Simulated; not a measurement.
**LaFeO$_{3}$: geometry relaxation (part 1 of 3)**

The run: geometry relaxation of LaFeO$_{3}$ (R-3c, 10 atoms in the cell). Method and program: DFT PBEsol+U, scalar-relativistic, plane waves, PAW, Ueff = 5.3 eV on Fe d, spin-polarised.

The structure derives from an entry of the Crystallography Open Database. Figures and captions count atoms from 1; the log counts them from 0 in places.

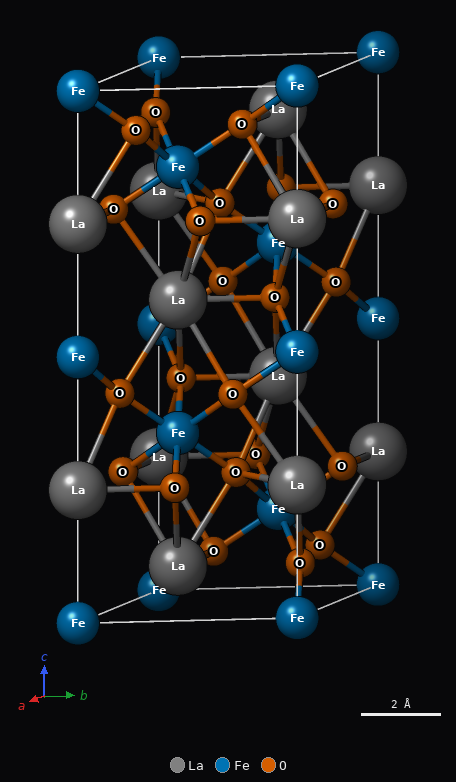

Figure 1. The structure as given in the input (ball-and-stick view of the cell 3 times as large as that of the calculation, set on its symmetry axes, seen slightly off an axis). An atom can appear more than once, as a periodic image.

## Key numbers

- outcome: converged
- space group (tolerance 0.01 Å): R-3c (167)
- electrons treated: 90
- free energy: −24589.7073 eV
- Fermi energy: 13.109 eV
- gap on the k-point mesh: 1.07 eV
- net moment of the cell: 10.00 μB
- integrated absolute moment: 10.01 μB
- pressure: −0.01 GPa
- final volume: 121.48 Å³
- largest force (length of the vector) at the end: under 0.001 eV/Å
- final cell: a = 5.513 Å, b = 5.513 Å, c = 5.513 Å, α = 61.13°, β = 61.13°, γ = 61.13°
- hardware: 8 threads of Intel Xeon @ 2.50GHz (Skylake/Cascade Lake), 64 GiB of memory available, shared host
- wall time: 79 s (CPU time 9 min)
- peak memory: 1.2 GiB

## Remarks

The electronic state found may not be the lowest one.

## The input
```yaml
crystal:
  lattice:
    - [2.82370945, 1.63026941, 4.57609327]
    - [-2.82370945, 1.63026941, 4.57609327]
    - [0.0, -3.26053883, 4.57609327]
  atoms:
    - { symbol: La, position: [0.25, 0.25, 0.25] }
    - { symbol: La, position: [0.75, 0.75, 0.75] }
    - { symbol: Fe, position: [0.0, 0.0, 0.0], spin: 4.4 }
    - { symbol: Fe, position: [0.5, 0.5, 0.5], spin: 4.4 }
    - { symbol: O, position: [0.30791, 0.19209, 0.75], spin: 0.21 }
    - { symbol: O, position: [0.75, 0.30791, 0.19209], spin: 0.21 }
    - { symbol: O, position: [0.19209, 0.75, 0.30791], spin: 0.21 }
    - { symbol: O, position: [0.69209, 0.80791, 0.25], spin: 0.21 }
    - { symbol: O, position: [0.25, 0.69209, 0.80791], spin: 0.21 }
    - { symbol: O, position: [0.80791, 0.25, 0.69209], spin: 0.21 }
basis:
  ecutwfc: 420
kpoints:
  mp_grid: { grid: [6, 6, 6] }
hamiltonian:
  xc: pbesol
  hubbard: { sites: [{ species: Fe, l: d, u_eff: 5.3 }] }
scf:
  occupations: { method: gaussian, width: 0.02 }
  lower_state_search: "off"
output:
  forces: true
  stress: true
  eigenvalues: true
  populations: true
  write_density: true
  write_potential: true
  elf: true
  volumetric_format: npy
magnetization:
  spin_polarized: true
relax:
  adjacent_minimum: "off"
  f_tol: 0.005
  max_steps: 80
  cell: { stress_tol: 0.05 }
```

Launched with:
```bash
dft run input.yaml --threads 8 --pin off --max-ram 14336MiB --backend cpu --events-out ev --progress --plain --runs-dir out
```

## The program's output
```
La: projections on atomic orbitals take those of the free atom [Kr 4d10] 4f0 5s2 5p6 5d1 6s2, of charge +0.00 (hamiltonian.pseudopotentials.projection_atoms); the dataset's partial waves leave at most 1.9e-5 of an orbital's norm unspanned inside its sphere
Fe: projections on atomic orbitals take those of the free atom [Ne] 3s2 3p6 3d6 4s2, of charge +0.00 (hamiltonian.pseudopotentials.projection_atoms); the dataset's partial waves leave at most 1.1e-6 of an orbital's norm unspanned inside its sphere
O: projections on atomic orbitals take those of the free atom [He] 2s2 2p4, of charge +0.00 (hamiltonian.pseudopotentials.projection_atoms); the dataset's partial waves leave at most 1.9e-8 of an orbital's norm unspanned inside its sphere
Engine: dft, x86_64-unknown-linux-gnu
Pseudopotentials: kind: paw
Pseudopotential: La, paw, valence charge 11, recommended cutoff 420 eV (normal), La.paw
Pseudopotential: Fe, paw, valence charge 16, recommended cutoff 420 eV (normal), Fe.paw
Pseudopotential: O, paw, valence charge 6, recommended cutoff 420 eV (normal), O.paw
Functional definition: PBEsol
  exchange = pbesol_x
  correlation = pbesol_c
Crystal: 10 atoms, lattice volume = 126.394 Å³
Basis set: ecut = 420 eV, 2445 PW (Γ), exchange–correlation on 80×80×80 points (8 copies of the dense FFT grid, shifted against one another)
Bands: 61, of which v1, the nominal top of the filled ones, is band 45 counted from 1 (44 counted from 0)
Symmetry: 12 space group operations
Space group: R-3c (ITA 167), of the structure as read, at distance tolerance 5.0e-5 Å
Magnetic group: BNS 167.103 (UNI 1333), of the structure as read, at distance tolerance 5.0e-5 Å
k-points: 32 of 216
Non-local potential: La, projectors of the file, l = 0: 3, l = 1: 2, l = 2: 2, l = 3: 3
Non-local potential: Fe, projectors of the file, l = 0: 3, l = 1: 2, l = 2: 3, l = 3: 1
Non-local potential: O, projectors of the file, l = 0: 2, l = 1: 2, l = 2: 1
PAW form: soft (Blöchl's): semilocal exchange-correlation on the pseudo side does not see the compensation charge
PAW frozen core: La, regenerated for the run's functional, and the local potential with it (the file was generated under x = pbe(κ = 0.804, μ = 0.2195149727645171), c = pbe(β = 0.06672455060314922))
PAW frozen core: Fe, regenerated for the run's functional, and the local potential with it (the file was generated under x = pbe(κ = 0.804, μ = 0.2195149727645171), c = pbe(β = 0.06672455060314922))
PAW frozen core: O, regenerated for the run's functional, and the local potential with it (the file was generated under x = pbe(κ = 0.804, μ = 0.2195149727645171), c = pbe(β = 0.06672455060314922))
PAW one-centre angular grid: La, 590 points (default); XC on 64 Gauss nodes
PAW one-centre angular grid: Fe, 590 points (default); XC on 64 Gauss nodes
PAW one-centre angular grid: O, 110 points (default); XC on 64 Gauss nodes
Initial density: superposition of atomic densities (chi_scale 0.1, normalization cell, long waves kept (reshape's long-wave potential 0.00 eV rms))
Starting moments: Σ|m| = 10.06 μB on 8 of 10 sites
Initial wavefunctions: pseudopotential atomic-orbital guess
Functional: x = pbesol(κ = 0.804, μ = 0.12345679012345678), c = pbesol(β = 0.046)
SCF iter   1: F=—  HF=-24589.060334 eV  |F-HF|=—  |Δ(HF+E_count)|=         —  Δρ=3.87e-2 (↑3.43e-2 ↓3.87e-2)  dr2=4.85e0  dr2_m=4.73e-1  M=10.000 μB ∫|m|=10.000 μB  β_m=0.30  ethr=3.10e-3  ⟨swp⟩=4.9  Hψ=12447  notcnv=0
preconditioner: auto → Resta (q_TF=auto, 2.578 Å⁻¹)  ε∞=8.8  [insulator: Δε(μ)=0.220 eV  Ē_g=9.869 eV  σ=0.020 eV  W_gap=1.00  n_scr=26 (ndim 8)  ℏωp=27.6 eV  f_vac=0.000  D(μ)=0.00/eV (n_scr^D=0)  ε∞_Penn≈8.8]
spin=Collinear: Resta preconditioning applied to the charge; magnetization (m = ρ↑ − ρ↓) channel mixes plain (no charge-response kernel on spin).
SCF iter   2: F=—  HF=-24589.025317 eV  |F-HF|=—  |Δ(HF+E_count)|=   3.50e-2  Δρ=2.70e-2 (↑1.80e-2 ↓2.70e-2)  dr2=1.48e0  dr2_m=3.09e-1  M=10.000 μB ∫|m|=10.002 μB  β_m=0.30  ethr=3.10e-3  ⟨swp⟩=2.3  Hψ=6294  notcnv=0  defer=268
SCF iter   3: F=—  HF=-24589.206915 eV  |F-HF|=—  |Δ(HF+E_count)|=   1.82e-1  Δρ=1.73e-2 (↑1.20e-2 ↓1.73e-2)  dr2=5.32e-1  dr2_m=1.51e-1  M=10.000 μB ∫|m|=10.003 μB  β_m=0.30  ethr=1.65e-3  ⟨swp⟩=2.7  Hψ=7329  notcnv=0  defer=295
SCF iter   4: F=—  HF=-24589.264471 eV  |F-HF|=—  |Δ(HF+E_count)|=   5.76e-2  Δρ=9.03e-3 (↑9.03e-3 ↓6.23e-3)  dr2=2.35e-2  dr2_m=5.86e-2  M=10.000 μB ∫|m|=10.003 μB  β_m=1.00  ethr=5.91e-4  ⟨swp⟩=3.6  Hψ=8718  notcnv=0  defer=321
SCF iter   5: F=—  HF=-24589.305920 eV  |F-HF|=—  |Δ(HF+E_count)|=   4.14e-2  Δρ=1.63e-3 (↑1.40e-3 ↓1.63e-3)  dr2=6.60e-3  dr2_m=8.24e-4  M=10.000 μB ∫|m|=10.008 μB  β_m=1.00  ethr=2.61e-5  ⟨swp⟩=4.0  Hψ=8087  notcnv=0  defer=321
SCF iter   6: F=—  HF=-24589.344855 eV  |F-HF|=—  |Δ(HF+E_count)|=   3.89e-2  Δρ=1.16e-3 (↑6.80e-4 ↓1.16e-3)  dr2=1.84e-3  dr2_m=3.21e-4  M=10.000 μB ∫|m|=10.009 μB  β_m=0.30  ethr=7.33e-6  ⟨swp⟩=3.2  Hψ=7369  notcnv=0  defer=325
Mixer restart at iter 6: flushing history
spin-set hold released at iteration 6 (site moments contracting): the magnetisation degrees of freedom join the quasi-Newton model from the next iteration; the mixer history was flushed
SCF iter   7: F=—  HF=-24589.368261 eV  |F-HF|=—  |Δ(HF+E_count)|=   2.34e-2  Δρ=1.06e-3 (↑5.59e-4 ↓1.06e-3)  dr2=1.45e-3  dr2_m=2.82e-4  M=10.000 μB ∫|m|=10.010 μB  β_m=0.65  ethr=2.04e-6  ⟨swp⟩=2.1  Hψ=7054  notcnv=0  defer=327
SCF iter   8: F=—  HF=-24589.393022 eV  |F-HF|=—  |Δ(HF+E_count)|=   2.48e-2  Δρ=3.37e-4 (↑3.37e-4 ↓3.20e-4)  dr2=1.72e-4  dr2_m=3.64e-5  M=10.000 μB ∫|m|=10.012 μB  β_m=0.65  ethr=1.61e-6  ⟨swp⟩=2.5  Hψ=7488  notcnv=0  defer=327
SCF iter   9: F=—  HF=-24589.393085 eV  |F-HF|=—  |Δ(HF+E_count)|=   6.24e-5  Δρ=2.91e-4 (↑8.19e-5 ↓2.91e-4)  dr2=9.83e-5  dr2_m=2.28e-5  M=10.000 μB ∫|m|=10.013 μB  β_m=0.72  ethr=1.91e-7  ⟨swp⟩=2.1  Hψ=6848  notcnv=0  defer=327
SCF iter  10: F=—  HF=-24589.393121 eV  |F-HF|=—  |Δ(HF+E_count)|=   3.64e-5  Δρ=1.10e-4 (↑1.10e-4 ↓1.00e-4)  dr2=3.18e-5  dr2_m=1.94e-6  M=10.000 μB ∫|m|=10.013 μB  β_m=0.65  ethr=1.09e-7  ⟨swp⟩=2.0  Hψ=5802  notcnv=0  defer=328
SCF iter  11: F=—  HF=-24589.393121 eV  |F-HF|=—  |Δ(HF+E_count)|=   2.59e-7  Δρ=2.50e-5 (↑2.12e-5 ↓2.50e-5)  dr2=1.83e-6  dr2_m=1.34e-7  M=10.000 μB ∫|m|=10.013 μB  β_m=0.80  ethr=3.53e-8  ⟨swp⟩=2.1  Hψ=5473  notcnv=0  defer=323
iter 12 did not close the SCF: its close was put off until two iterations running show no level that it waits for move by more than its bar (scf_convergence_deferred on its scf_iter line)
SCF iter  12: F=-24589.393122 eV  HF=-24589.393122 eV  |F-HF|=1.31e-8  |Δ(HF+E_count)|=   3.20e-7  Δρ=7.13e-6 (↑5.29e-6 ↓7.13e-6)  dr2=9.67e-8  dr2_m=2.28e-8  M=10.000 μB ∫|m|=10.013 μB  β_m=0.90  ethr=1.11e-10  ⟨swp⟩=12.9  Hψ=28643  notcnv=0
SCF iter  13: F=-24589.393122 eV  HF=-24589.393122 eV  |F-HF|=3.41e-8  |Δ(HF+E_count)|=   5.07e-8  Δρ=5.86e-6 (↑1.46e-6 ↓5.86e-6)  dr2=5.23e-8  dr2_m=7.14e-9  M=10.000 μB ∫|m|=10.013 μB  ethr=1.07e-10  ⟨swp⟩=6.8  Hψ=22926  notcnv=0
SCF 1 converged in 13 iterations: F = -24589.393122 eV  dr2 = 5.23e-8
  greatest PAW one-centre occupation: 1.002 electrons in one spin orbital (limit 2), on the Fe atom at site 2 (counted from 0), in its partial waves of l = 1
relax step   1: F+E_penalty+E_count = -24589.39312162 eV  Δ(F+E_penalty+E_count) = +0.000e0 eV  max|allowed force component| = 4.876e-1 eV/Å  Δτ_max = 0.0000 Å  P = -7.719 GPa  Ω = 126.394 Å³  (13 SCF iters, dr2 threshold 1.00e-7 eV, accepted)
Crystal: 10 atoms, lattice volume = 118.666 Å³
Basis set: ecut = 420 eV, 2295 PW (Γ), exchange–correlation on 80×80×80 points (8 copies of the dense FFT grid, shifted against one another)
Initial density: handed on by an earlier stage of this run
Starting moments: Σ|m| = 10.06 μB on 8 of 10 sites; this step starts from the density that it was given
Initial wavefunctions: those handed on with the density
iter 1 solved again at ethr=1.64e-4 eV; its pass at ethr=3.10e-3 eV (dr2=1.48e-1 eV) is discarded
SCF iter   1: F=—  HF=-24589.720060 eV  |F-HF|=—  |Δ(HF+E_count)|=         —  Δρ=7.03e-3 (↑5.23e-3 ↓7.03e-3)  dr2=1.50e-1  dr2_m=4.84e-3  M=10.000 μB ∫|m|=10.008 μB  β_m=0.30  ethr=1.64e-4  ⟨swp⟩=1.8  Hψ=21654  notcnv=0
preconditioner: auto → Resta (q_TF=auto, 2.605 Å⁻¹)  ε∞=7.1  [insulator: Δε(μ)=1.041 eV  Ē_g=11.517 eV  σ=0.020 eV  W_gap=1.00  n_scr=26 (ndim 8)  ℏωp=28.5 eV  f_vac=0.000  D(μ)=0.00/eV (n_scr^D=0)  ε∞_Penn≈7.1]
spin=Collinear: Resta preconditioning applied to the charge; magnetization (m = ρ↑ − ρ↓) channel mixes plain (no charge-response kernel on spin).
SCF iter   2: F=—  HF=-24589.704708 eV  |F-HF|=—  |Δ(HF+E_count)|=   1.54e-2  Δρ=4.86e-3 (↑3.84e-3 ↓4.86e-3)  dr2=7.76e-2  dr2_m=2.19e-3  M=10.000 μB ∫|m|=10.009 μB  β_m=0.64  ethr=1.64e-4  ⟨swp⟩=3.6  Hψ=5783  notcnv=0  defer=20
SCF iter   3: F=—  HF=-24589.692345 eV  |F-HF|=—  |Δ(HF+E_count)|=   1.24e-2  Δρ=1.37e-3 (↑1.37e-3 ↓1.09e-3)  dr2=6.77e-3  dr2_m=1.22e-4  M=10.000 μB ∫|m|=10.010 μB  β_m=0.61  ethr=8.62e-5  ⟨swp⟩=5.0  Hψ=8149  notcnv=0  defer=61
SCF iter   4: F=—  HF=-24589.691162 eV  |F-HF|=—  |Δ(HF+E_count)|=   1.18e-3  Δρ=1.08e-3 (↑3.74e-4 ↓1.08e-3)  dr2=1.56e-3  dr2_m=2.55e-4  M=10.000 μB ∫|m|=10.010 μB  β_m=0.71  ethr=7.52e-6  ⟨swp⟩=3.0  Hψ=7793  notcnv=0  defer=129
SCF iter   5: F=—  HF=-24589.691126 eV  |F-HF|=—  |Δ(HF+E_count)|=   3.58e-5  Δρ=3.45e-4 (↑3.45e-4 ↓2.76e-4)  dr2=3.17e-4  dr2_m=6.87e-6  M=10.000 μB ∫|m|=10.010 μB  β_m=0.65  ethr=1.73e-6  ⟨swp⟩=2.0  Hψ=6745  notcnv=0  defer=217
SCF iter   6: F=—  HF=-24589.691056 eV  |F-HF|=—  |Δ(HF+E_count)|=   7.05e-5  Δρ=5.81e-5 (↑5.81e-5 ↓4.44e-5)  dr2=8.59e-6  dr2_m=3.79e-7  M=10.000 μB ∫|m|=10.010 μB  β_m=0.74  ethr=3.52e-7  ⟨swp⟩=2.1  Hψ=6644  notcnv=0  defer=220
SCF iter   7: F=—  HF=-24589.691061 eV  |F-HF|=—  |Δ(HF+E_count)|=   5.62e-6  Δρ=3.72e-5 (↑2.49e-5 ↓3.72e-5)  dr2=2.37e-6  dr2_m=1.24e-7  M=10.000 μB ∫|m|=10.010 μB  β_m=0.87  ethr=9.55e-9  ⟨swp⟩=2.0  Hψ=6125  notcnv=0  defer=220
iter 8 did not close the SCF: its close was put off until two iterations running show no level that it waits for move by more than its bar (scf_convergence_deferred on its scf_iter line)
SCF iter   8: F=-24589.691062 eV  HF=-24589.691062 eV  |F-HF|=1.49e-8  |Δ(HF+E_count)|=   8.47e-7  Δρ=4.35e-6 (↑4.35e-6 ↓3.68e-6)  dr2=5.03e-8  dr2_m=1.19e-9  M=10.000 μB ∫|m|=10.010 μB  β_m=0.94  ethr=1.11e-9  ⟨swp⟩=12.2  Hψ=29020  notcnv=0
SCF iter   9: F=-24589.691062 eV  HF=-24589.691062 eV  |F-HF|=2.47e-10  |Δ(HF+E_count)|=   2.54e-8  Δρ=1.10e-6 (↑8.10e-7 ↓1.10e-6)  dr2=3.76e-9  dr2_m=8.13e-11  M=10.000 μB ∫|m|=10.010 μB  ethr=5.59e-11  ⟨swp⟩=5.7  Hψ=22816  notcnv=0
SCF 2 converged in 9 iterations: F = -24589.691062 eV  dr2 = 3.76e-9
[... from here on the iterations of each SCF are left out, up to the last one ...]
relax step   2: F+E_penalty+E_count = -24589.69106231 eV  Δ(F+E_penalty+E_count) = -2.979e-1 eV  max|allowed force component| = 5.006e-3 eV/Å  Δτ_max = 0.1052 Å  P = +4.542 GPa  Ω = 118.666 Å³  energy of the carried Pulay correction = +3.031e-2 eV  (9 SCF iters, dr2 threshold 1.00e-6 eV, accepted)
Crystal: 10 atoms, lattice volume = 120.868 Å³
Basis set: ecut = 420 eV, 2379 PW (Γ), exchange–correlation on 80×80×80 points (8 copies of the dense FFT grid, shifted against one another)
preconditioner: auto → Resta (q_TF=auto, 2.597 Å⁻¹)  ε∞=7.0  [insulator: Δε(μ)=0.996 eV  Ē_g=11.576 eV  σ=0.020 eV  W_gap=1.00  n_scr=26 (ndim 8)  ℏωp=28.3 eV  f_vac=0.000  D(μ)=0.00/eV (n_scr^D=0)  ε∞_Penn≈7.0]
spin=Collinear: Resta preconditioning applied to the charge; magnetization (m = ρ↑ − ρ↓) channel mixes plain (no charge-response kernel on spin).
SCF 3 converged in 8 iterations: F = -24589.714857 eV  dr2 = 1.37e-9
```
